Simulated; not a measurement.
**Field-gradient calculation of Zr₈O₁₅ (part 3 of 3)**

Continued. System: Zr₈O₁₅ (defect cell, 23 atoms in the cell). Method: DFT, PBE, plane-wave PAW, default files, scalar-relativistic, spin-polarised; cutoff 420 eV, 3×3×3 k-mesh, Fermi–Dirac smearing of 0.01 eV, collinear spins. The structure derives from an entry of the Crystallography Open Database. It belongs to a series of runs on one base structure; here: O vacancy, charge +0, host positions.

Geometry of the input (Å; fractional positions):
```
0.0000  5.0700  5.0700
5.0700  0.0000  5.0700
5.0700  5.0700  0.0000
Zr 0.0000  0.0000  0.0000
Zr -0.0000  0.0000  0.5000
Zr -0.0000  0.5000  0.0000
Zr -0.0000  0.5000  0.5000
Zr 0.5000  -0.0000  0.0000
Zr 0.5000  0.0000  0.5000
Zr 0.5000  0.5000  0.0000
Zr 0.5000  0.5000  0.5000
O  0.1250  0.1250  0.6250
O  0.1250  0.6250  0.1250
O  0.1250  0.6250  0.6250
O  0.6250  0.1250  0.1250
O  0.6250  0.1250  0.6250
O  0.6250  0.6250  0.1250
O  0.6250  0.6250  0.6250
O  0.3750  0.3750  0.3750
O  0.3750  0.3750  0.8750
O  0.3750  0.8750  0.3750
O  0.3750  0.8750  0.8750
O  0.8750  0.3750  0.3750
O  0.8750  0.3750  0.8750
O  0.8750  0.8750  0.3750
O  0.8750  0.8750  0.8750
```

### File rho_z.tsv
```
# z_ang	rho[e/angstrom^3]	rho_spin[e/angstrom^3]
# format = dft-planar-average/11
# lattice	0.000000000	5.070000000	5.070000000
# lattice	5.070000000	0.000000000	5.070000000
# lattice	5.070000000	5.070000000	0.000000000
# sites	23
# site	40	0.000000000	0.000000000	0.000000000
# site	40	2.535000000	2.535000000	0.000000000
# site	40	2.535000000	0.000000000	2.535000000
# site	40	5.070000000	2.535000000	2.535000000
# site	40	0.000000000	2.535000000	2.535000000
# site	40	2.535000000	5.070000000	2.535000000
# site	40	2.535000000	2.535000000	5.070000000
# site	40	5.070000000	5.070000000	5.070000000
# site	8	3.802500000	3.802500000	1.267500000
# site	8	3.802500000	1.267500000	3.802500000
# site	8	6.337500000	3.802500000	3.802500000
# site	8	1.267500000	3.802500000	3.802500000
# site	8	3.802500000	6.337500000	3.802500000
# site	8	3.802500000	3.802500000	6.337500000
# site	8	6.337500000	6.337500000	6.337500000
# site	8	3.802500000	3.802500000	3.802500000
# site	8	6.337500000	6.337500000	3.802500000
# site	8	6.337500000	3.802500000	6.337500000
# site	8	8.872500000	6.337500000	6.337500000
# site	8	3.802500000	6.337500000	6.337500000
# site	8	6.337500000	8.872500000	6.337500000
# site	8	6.337500000	6.337500000	8.872500000
# site	8	8.872500000	8.872500000	8.872500000
0.000000	9.276128e-1	-1.395704e-7
0.149376	9.225868e-1	-1.398092e-7
0.298753	9.231755e-1	-1.338423e-7
0.448129	9.113369e-1	-1.156034e-7
0.597505	8.712154e-1	-8.954444e-8
0.746882	8.008114e-1	-6.433404e-8
0.896258	7.092689e-1	-4.154047e-8
1.045634	6.062724e-1	-2.192985e-8
1.195010	4.984806e-1	-1.257041e-8
1.344387	3.950573e-1	-1.684386e-8
1.493763	3.121400e-1	-2.856444e-8
1.643139	2.648216e-1	-4.068245e-8
1.792516	2.569579e-1	-5.048895e-8
1.941892	2.882996e-1	-5.616070e-8
2.091268	3.630143e-1	-5.502139e-8
2.240645	4.777107e-1	-4.619032e-8
2.390021	6.121529e-1	-3.109856e-8
2.539397	7.425249e-1	-1.349315e-8
2.688774	8.541405e-1	-2.783072e-9
2.838150	9.382567e-1	-9.246190e-9
2.987526	9.869002e-1	-3.231039e-8
3.136902	9.972239e-1	-6.120225e-8
3.286279	9.801250e-1	-8.524191e-8
3.435655	9.576289e-1	-9.934178e-8
3.585031	9.481717e-1	-1.035830e-7
3.734408	9.579904e-1	-9.904292e-8
3.883784	9.808101e-1	-8.463628e-8
4.033160	9.980875e-1	-6.013546e-8
4.182537	9.877969e-1	-3.086870e-8
4.331913	9.391518e-1	-8.159980e-9
4.481289	8.551147e-1	-2.793094e-9
4.630666	7.437542e-1	-1.439036e-8
4.780042	6.140593e-1	-3.173846e-8
4.929418	4.811601e-1	-4.561148e-8
5.078794	3.694402e-1	-5.351678e-8
5.228171	3.000548e-1	-5.491186e-8
5.377547	2.776093e-1	-5.032740e-8
5.526923	2.997081e-1	-4.114973e-8
5.676300	3.687828e-1	-2.762576e-8
5.825676	4.802940e-1	-1.203092e-8
5.975052	6.131482e-1	-2.856132e-9
6.124429	7.429604e-1	-8.191442e-9
6.273805	8.544180e-1	-2.575460e-8
6.423181	9.383781e-1	-4.894379e-8
6.572558	9.866326e-1	-7.684790e-8
6.721934	9.956819e-1	-1.068576e-7
6.871310	9.753989e-1	-1.289394e-7
7.020686	9.468146e-1	-1.378015e-7
```

### File v_z.tsv
```
# z_ang	v_es[eV]	v_tot_up[eV]	v_tot_dn[eV]
# format = dft-planar-average/11
# xc	pbe
# density_cutoff_ev	1680
# datasets	Zr=:simpson_from_first_knot:soft	O=:simpson_from_first_knot:soft
# lattice	0.000000000	5.070000000	5.070000000
# lattice	5.070000000	0.000000000	5.070000000
# lattice	5.070000000	5.070000000	0.000000000
# sites	23
# site	40	0.000000000	0.000000000	0.000000000
# site	40	2.535000000	2.535000000	0.000000000
# site	40	2.535000000	0.000000000	2.535000000
# site	40	5.070000000	2.535000000	2.535000000
# site	40	0.000000000	2.535000000	2.535000000
# site	40	2.535000000	5.070000000	2.535000000
# site	40	2.535000000	2.535000000	5.070000000
# site	40	5.070000000	5.070000000	5.070000000
# site	8	3.802500000	3.802500000	1.267500000
# site	8	3.802500000	1.267500000	3.802500000
# site	8	6.337500000	3.802500000	3.802500000
# site	8	1.267500000	3.802500000	3.802500000
# site	8	3.802500000	6.337500000	3.802500000
# site	8	3.802500000	3.802500000	6.337500000
# site	8	6.337500000	6.337500000	6.337500000
# site	8	3.802500000	3.802500000	3.802500000
# site	8	6.337500000	6.337500000	3.802500000
# site	8	6.337500000	3.802500000	6.337500000
# site	8	8.872500000	6.337500000	6.337500000
# site	8	3.802500000	6.337500000	6.337500000
# site	8	6.337500000	8.872500000	6.337500000
# site	8	6.337500000	6.337500000	8.872500000
# site	8	8.872500000	8.872500000	8.872500000
0.000000	-1.070370e0	-1.473734e1	-1.473734e1
0.149376	-1.046549e0	-1.462340e1	-1.462340e1
0.298753	-7.600279e-1	-1.415296e1	-1.415296e1
0.448129	1.062902e-1	-1.296937e1	-1.296938e1
0.597505	1.509889e0	-1.107883e1	-1.107883e1
0.746882	3.339744e0	-8.594082e0	-8.594083e0
0.896258	5.429728e0	-5.806424e0	-5.806425e0
1.045634	7.550361e0	-2.932877e0	-2.932879e0
1.195010	9.553875e0	-3.203562e-1	-3.203575e-1
1.344387	1.138546e1	1.830158e0	1.830157e0
1.493763	1.297741e1	3.720334e0	3.720333e0
1.643139	1.423110e1	5.191942e0	5.191941e0
1.792516	1.472779e1	5.668130e0	5.668128e0
1.941892	1.395079e1	4.720072e0	4.720070e0
2.091268	1.233651e1	2.742006e0	2.742004e0
2.240645	1.040754e1	3.772045e-1	3.772025e-1
2.390021	8.292464e0	-2.192183e0	-2.192185e0
2.539397	6.092123e0	-5.064093e0	-5.064094e0
2.688774	3.896214e0	-8.013588e0	-8.013589e0
2.838150	1.866717e0	-1.071751e1	-1.071751e1
2.987526	2.157979e-1	-1.296322e1	-1.296322e1
3.136902	-9.276694e-1	-1.451298e1	-1.451298e1
3.286279	-1.489708e0	-1.529548e1	-1.529548e1
3.435655	-1.461359e0	-1.534246e1	-1.534246e1
3.585031	-1.280933e0	-1.515602e1	-1.515602e1
3.734408	-1.455649e0	-1.533903e1	-1.533903e1
3.883784	-1.479238e0	-1.528998e1	-1.528998e1
4.033160	-9.142819e-1	-1.450632e1	-1.450633e1
4.182537	2.298616e-1	-1.295816e1	-1.295816e1
4.331913	1.878984e0	-1.071043e1	-1.071043e1
4.481289	3.904340e0	-8.007014e0	-8.007015e0
4.630666	6.093352e0	-5.049175e0	-5.049176e0
4.780042	8.283487e0	-2.183160e0	-2.183161e0
4.929418	1.038300e1	3.301397e-1	3.301377e-1
5.078794	1.228654e1	2.641895e0	2.641893e0
5.228171	1.386151e1	4.553289e0	4.553287e0
5.377547	1.456835e1	5.346932e0	5.346930e0
5.526923	1.386313e1	4.553277e0	4.553276e0
5.676300	1.229068e1	2.643931e0	2.643930e0
5.825676	1.039144e1	3.306460e-1	3.306451e-1
5.975052	8.298470e0	-2.177224e0	-2.177225e0
6.124429	6.117361e0	-5.040091e0	-5.040092e0
6.273805	3.939434e0	-7.993577e0	-7.993578e0
6.423181	1.927174e0	-1.067853e1	-1.067853e1
6.572558	2.932034e-1	-1.289683e1	-1.289683e1
6.721934	-8.324392e-1	-1.439613e1	-1.439613e1
6.871310	-1.371752e0	-1.511273e1	-1.511273e1
7.020686	-1.311284e0	-1.506723e1	-1.506723e1
```

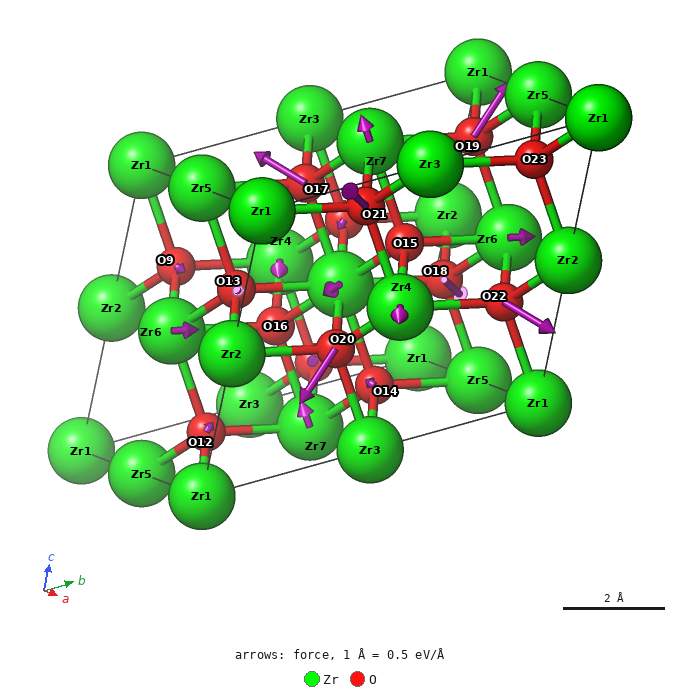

Figure 1. Forces on the atoms as pink arrows (ball-and-stick view of the cell of the calculation, seen slightly off an axis; atoms are numbered from 1 in the order of the input); the smallest are left out. The largest act on O17, O18, O19, O20, O21, O22 (0.67 eV/Å); Zr4, Zr6, Zr7, Zr8 (0.30 eV/Å). The geometry is not a stationary point of this energy.

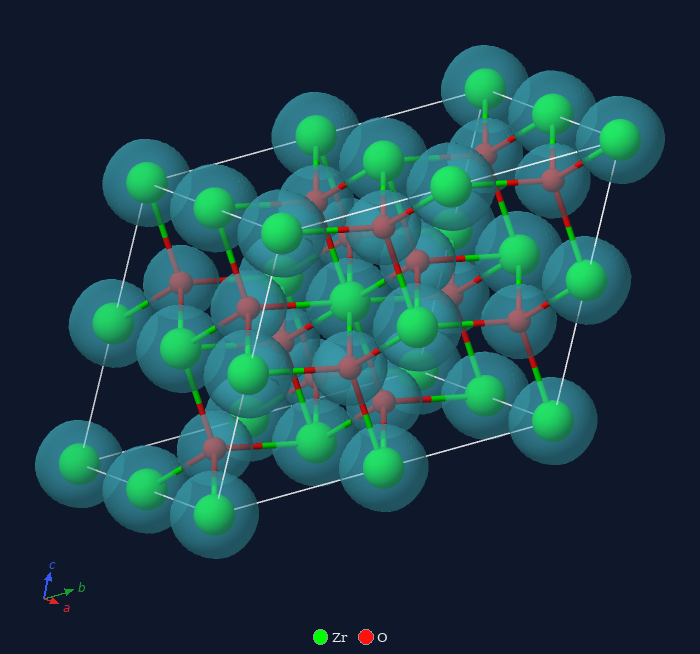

Figure 2. Isosurface of the valence charge density (pseudo) at 1 e/Å³ (cyan), seen slightly off an axis. Sticks mark near contacts. The outline is the calculation cell. At this value the density breaks into separate islands; it holds about 65 % of the electrons treated as valence (semicore included). It is pinched off along the Zr–O (2.20 Å) contacts. On the grid the lowest density along these lines, outside the cores, is 0.54 e/Å³ (Zr–O, 2.20 Å). In a PAW calculation such maps are meaningful between the atoms, not at the nuclei.

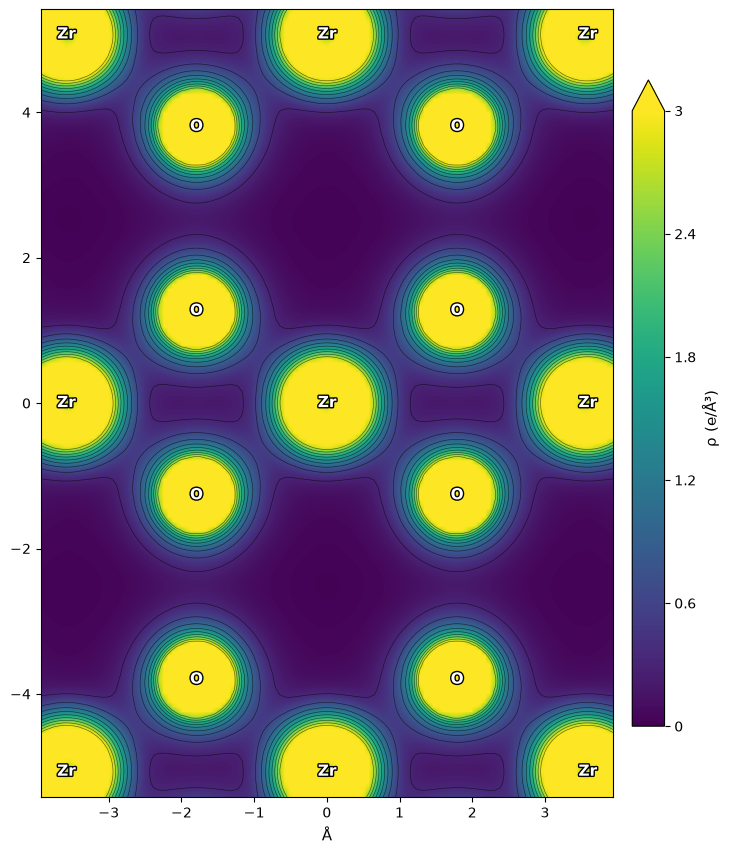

Figure 3. Valence pseudo-density on the (101̄) plane of the calculation cell. The section cuts through Zr and O sites. Zr–O (2.20 Å): ρ is about 0.54 e/Å³ halfway. Away from the nuclei the density in this plane falls to 0.02 e/Å³ at its lowest.

### Key numbers

```json
{"quantity": "outcome", "value": "converged"}
{"quantity": "electrons treated", "value": "186"}
{"quantity": "free energy", "value": "−42019.6739 eV"}
{"quantity": "Fermi energy", "value": "14.986 eV"}
{"quantity": "gap on the k-point mesh", "value": "1.00 eV"}
{"quantity": "net moment of the cell", "value": "0.00 μB"}
{"quantity": "integrated absolute moment", "value": "0.00 μB"}
{"quantity": "pressure", "value": "5.29 GPa"}
{"quantity": "field gradient V_zz (10²¹ V/m²)", "value": "Zr 3.67, Zr 3.67, Zr 3.67, Zr 0.0323, Zr 3.67, Zr 0.0323, Zr 0.0323, Zr 0.0323 (the first 8 of 23 sites)"}
{"quantity": "largest force (length of the vector)", "value": "0.668 eV/Å"}
{"quantity": "wall time", "value": "47 s"}
{"quantity": "peak memory", "value": "0.68 GiB"}
```

### Notes

The program warns: the field gradients leave out spin–orbit coupling; starting moments were lost or changed.

Hardware: one thread of Arm Neoverse V2. The machine was shared, and the program was a development build.
